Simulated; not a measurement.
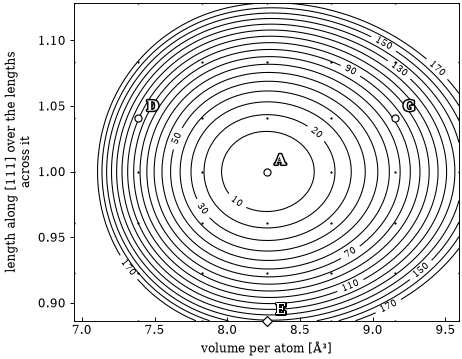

AlN (Fm-3m, No. 225; 2 atoms in the cell). The energy is mapped over volume and the cell's shape. The first coordinate is: volume per atom; the second: length along [111] over the lengths across it, relative to the cubic cell. Nothing is relaxed (symmetry fixes all fractional coordinates). Grid: 7 × 7 points. Points are written as (first, second). Energies are in meV/atom, from the lowest grid point. All numbers below come from DFT PBEsol, scalar-relativistic, plane waves, PAW. Settings: cutoff 520 eV, k-mesh 10×10×10, gaussian smearing 0.05 eV, no spin polarisation.

In the figure: contour lines labelled in meV/atom (none above 170), dots at the grid points, lettered points. Between grid points the surface is interpolated.

Question: What kind of point is each of A, D, G: minimum, saddle, maximum or slope?

Answer: A: minimum; D: on a slope; G: on a slope. (In these two coordinates alone; a stationary point may lie a little off the grid point.)

Question: Which space group has the cell at each letter?

Answer: A: Fm-3m; D: R-3m; E: R-3m; G: R-3m.

Question: Rank the lettered points by energy, lowest first.

Answer: A (0 meV/atom), G (82 meV/atom), D (111 meV/atom), E (141 meV/atom).

PAW datasets: the set soft_1.

Cost: the run behind this (2 atoms in its input) took 87 s on one thread of Intel Xeon Platinum 8259CL (Skylake/Cascade Lake). Command: `dft run input.yaml --threads 1 --pin off --max-ram 2048MiB --backend cpu --events-out ev --progress --plain --runs-dir out`. The host was shared, so the time is rough. The program was a development build.
